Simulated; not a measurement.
Cell and atoms:

```xyz
3
Lattice="4.5657 -0.0614 0.0000 -2.3360 3.9847 0.0000 0.0000 0.0000 7.0411" Properties=species:S:1:pos:R:3 pbc="T T T"
Pb    0.0000    0.0000    0.0000
I    -0.0582    2.6352    1.8784
I     2.2878    1.2881    5.1626
```

**What would you see if this were drawn?**

The solid is PbI2. Strictly the space group is P-1 (No. 2, within 0.01 Å). It is a distorted form of a primitive hexagonal structure, space group P-3m1 (No. 164) within 0.25 Å: cadmium iodide (CdI₂, 1T) type. With Z = 1, the cell contains 1 Pb, 2 I. The polyhedra are PbI6 octahedra; they share edges. Each Pb atom is coordinated by six I in an octahedral arrangement at 3.23 to 3.25 Å. Each I atom has three Pb in a trigonal pyramidal arrangement at 3.23 to 3.25 Å around it. The contacts within bonding distance build PbI2 layers parallel to (001).

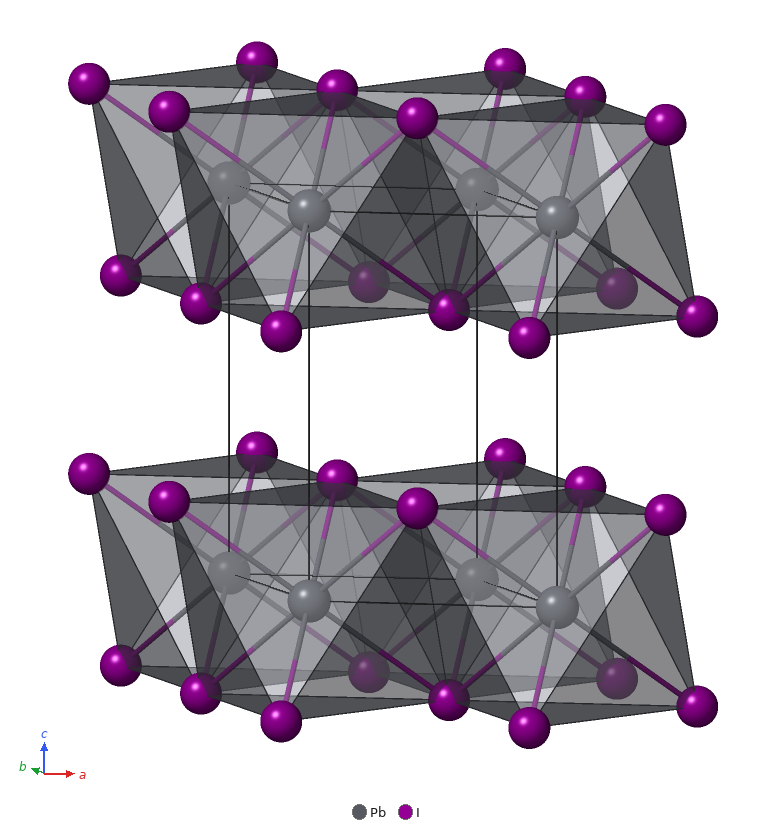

This polyhedral model is shown slightly off an axis. The edges of the unit cell are marked. Some atoms of the next cells are drawn as well. Colours: lead dark grey, iodine pink.

The structure was taken from a structure based on an entry of the Crystallography Open Database. The cell was then strained or its atoms displaced on purpose. It was run through an electronic-structure code as a DFT input.

The r2SCAN single point behind this (3 atoms in its input) took 8.7 s (wall time) on 4 threads of Arm Neoverse V2, with a peak memory of 0.84 GiB. The command was `dft run input.yaml --threads 4 --pin off --max-ram 5529MiB --backend cpu --events-out ev --progress --plain --runs-dir out`. The host was shared, so the time is rough. The program was a development build.
